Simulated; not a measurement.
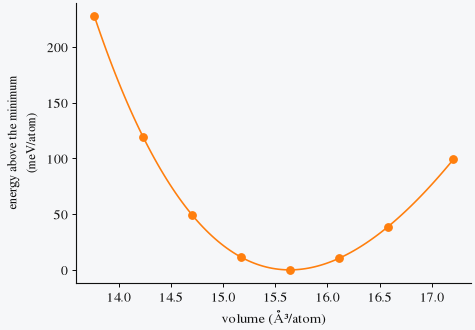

The figure shows the energy above the minimum against volume.

Calculation: third-order Birch-Murnaghan fit to density functional energies at scaled volumes of the given relaxed cell, shape and atoms relaxed at each volume (as far as symmetry leaves them free); energies count from the fitted minimum; plane waves with PAW datasets, Γ-centred k mesh. Level: PBE, no spin polarisation.

> For which of these solids was it computed?
A. Zn, P6_3/mmc (No. 194)
B. LiF, Fm-3m (No. 225)
C. Pt, Fm-3m (No. 225)

C, Pt: energy above the minimum from 0.0 meV/atom to 228.0 meV/atom, V0 15.64 Å³/atom, B0 248 GPa. The others give: Zn, energy above the minimum from −0.1 meV/atom to 52.5 meV/atom, V0 15.32 Å³/atom, B0 60.3 GPa; LiF, energy above the minimum from 0.0 meV/atom to 32.0 meV/atom, V0 8.414 Å³/atom, B0 67.2 GPa.

Run times: 24 of the runs behind this took 0.71 to 26 s of wall time each (median 1.7 s), on one thread of Arm Neoverse V1 or Arm Neoverse V2. The hosts were shared, and the program was a development build.
